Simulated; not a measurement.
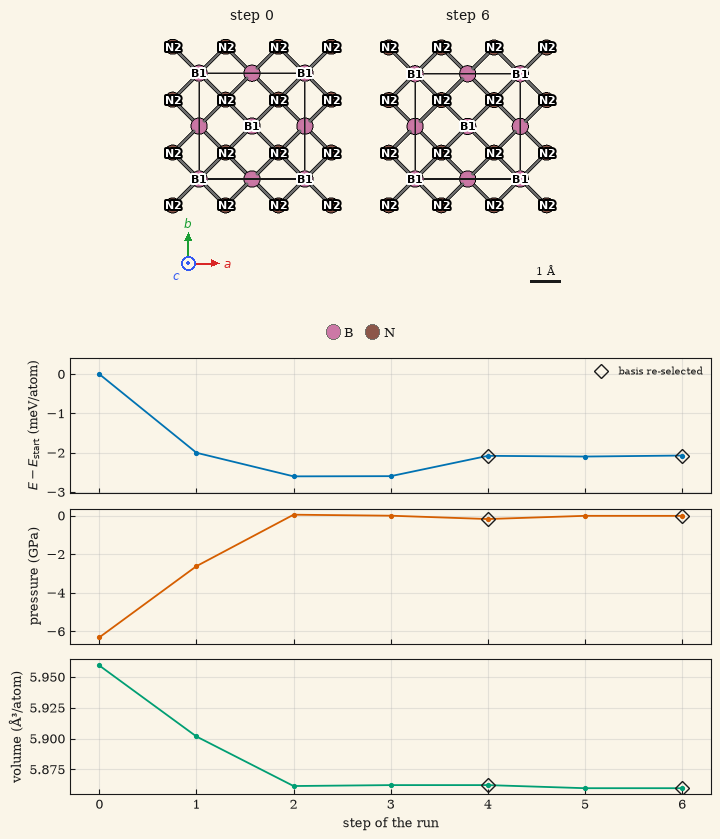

First and last geometry of a relaxation of solid BN (set up in F-43m), with the history of the run. Style: ball-and-stick. Shown: the conventional cell (4 times the calculation's cell), along the c axis. Lengths and directions refer to the drawn axes.

Theory: DFT PBEsol, scalar-relativistic, plane waves, PAW.

The input:
```yaml
crystal:
  lattice:
    - [0.0, 1.813001, 1.813001]
    - [1.813001, 0.0, 1.813001]
    - [1.813001, 1.813001, 0.0]
  atoms:
    - { symbol: B, position: [0.0, 0.0, 0.0] }
    - { symbol: "N", position: [0.75, 0.75, 0.75] }
basis:
  ecutwfc: 420
kpoints:
  mp_grid: { grid: [12, 12, 12] }
hamiltonian:
  xc: pbesol
scf:
  occupations: { method: gaussian, width: 0.02 }
output:
  forces: true
  stress: true
  eigenvalues: true
relax:
  adjacent_minimum: "off"
  f_tol: 0.005
  max_steps: 80
  cell: { stress_tol: 0.05 }
```

Launched with:
```bash
dft run input.yaml --threads 1 --pin off --max-ram 3072MiB --backend cpu --events-out ev --progress --plain --runs-dir out
```

What do the curves and the structures tell?

Answer. It converged. Over 4 accepted moves (6 points after the start) the energy falls by 2.1 meV per atom. All forces vanish by symmetry, so only the cell relaxes. The pressure goes from −6.31 to −0.01 GPa. The SCF was repeated twice at an unchanged geometry on a basis and grid sized afresh for the cell, which shifted the energy by 0.5 meV per atom at most. No atom moves by more than 0.005 Å relative to the cell. The volume changes by −1.7 %, with a = b = c 3.626 → 3.606 Å (−0.6 %). Near-neighbour distances that change, for instance: B1–N2 1.570 → 1.561 Å. The space group stays F-43m (No. 216).

Timing: a run of the PBEsol cell relaxation behind this (2 atoms in its input) took 8.5 s of wall time on one thread of Arm Neoverse V1, with a peak memory of 0.27 GiB. The host was shared, so the time is rough. The program was a development build.
